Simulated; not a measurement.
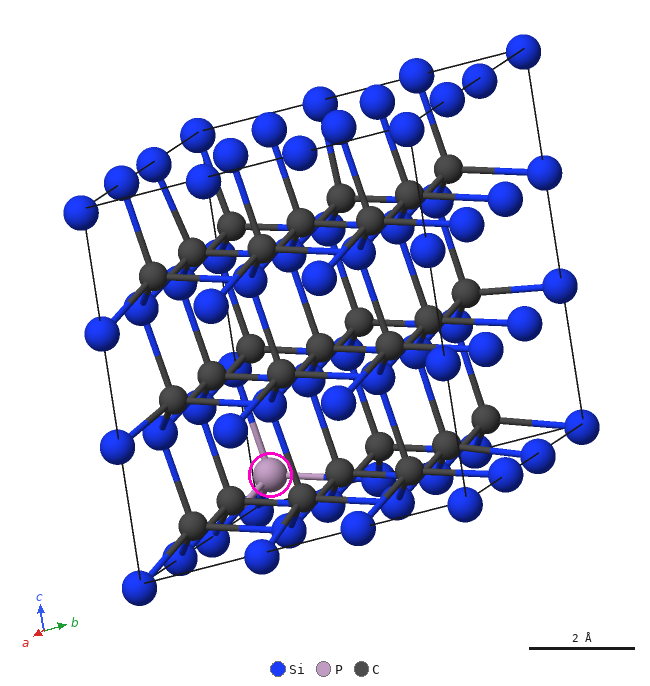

We look at a ball-and-stick model of the crystal slightly off an axis. One simulation cell is outlined, and atoms on its boundary appear in each equivalent place.

Lattice parameters: a = 9.245 Å, b = 9.245 Å, c = 9.245 Å, α = 60.00°, β = 60.00°, γ = 60.00°.

Bonding distances used: C–Si up to 2.17 Å, P–Si up to 2.53 Å (cut-off distances).

The composition is Si27PC26.

Question: State the lattice type.

Answer: Face-centred cubic.

Question: What sits at the ringed site, and what is around it?

Answer: It is the only phosphorus atom in the cell, bonded to four Si in a tetrahedral arrangement at about 2.1 Å.

Question: What is the coordination of C?

Answer: Four Si in a tetrahedral arrangement at about 1.9 Å.

Question: How do the bonded atoms link up through the crystal?

Answer: The bonds build a three-dimensional framework.

The cell started as a structure as deposited in the Crystallography Open Database, repeated into a supercell with a point defect put in. The atoms were relaxed in a fixed cell with the program, DFT, PBE, plane-wave PAW, scalar-relativistic.

At this level of theory the cell isn't at rest (compressed, at 10 GPa), so its distances can differ from those at equilibrium, the more so the softer the solid.

The run behind this (54 atoms in its input) needed 3.7 min of wall time on one thread of Arm Neoverse V1. Command: `dft run input.yaml --threads 1 --pin off --max-ram 3072MiB --backend cpu --events-out ev --progress --plain --runs-dir out`. The host was shared, so the time is rough. The program was a development build.
